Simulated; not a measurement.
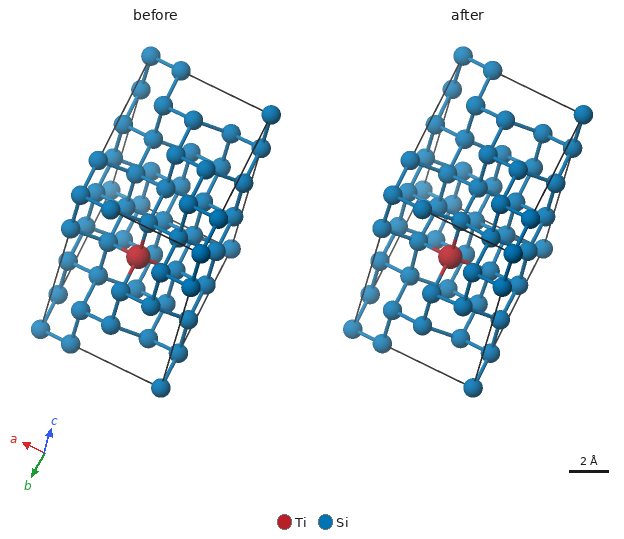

The structure of a defect cell of composition TiSi₃₁ before (left) and after (right) a relaxation, at one scale.

The picture is a ball-and-stick view of the cell of the calculation, seen from a free direction.

The calculation used DFT PBE, scalar-relativistic, plane waves, PAW. (plane-wave cutoff 420 eV; k-point mesh 2 × 2 × 2; occupations gaussian; smearing width 0.02 eV; mesh shifted by (0.5, 0.5, 0.5); no spin polarisation; atoms relaxed in a fixed cell; force threshold 0.03 eV/Å; at most 40 steps)

Q: What changed between the two?

A: After 2 geometry steps the energy has fallen by 0.455 eV per cell of the calculation. The largest force component goes from 0.98 to 0.016 eV/Å. The largest moves, 0.14 Å, are those of Si atoms. Ti stays in place. The cell doesn't change. Near-neighbour distances that change, for instance: Si–Ti 2.369 → 2.506 Å, Si–Si 2.369 → 2.354 Å. Among the angles between lasting bonds that change: Si–Si–Si 109.5° → 106.4°, Ti–Si–Si 109.5° → 106.7°, Si–Si–Si 109.5° → 112.1°.

Timing: the PBE relaxation behind this (32 atoms in its input) needed 10 s of wall time on 8 threads of Arm Neoverse V1, with a peak memory of 1 GiB. The host was shared, so the time is rough. The program was a development build.
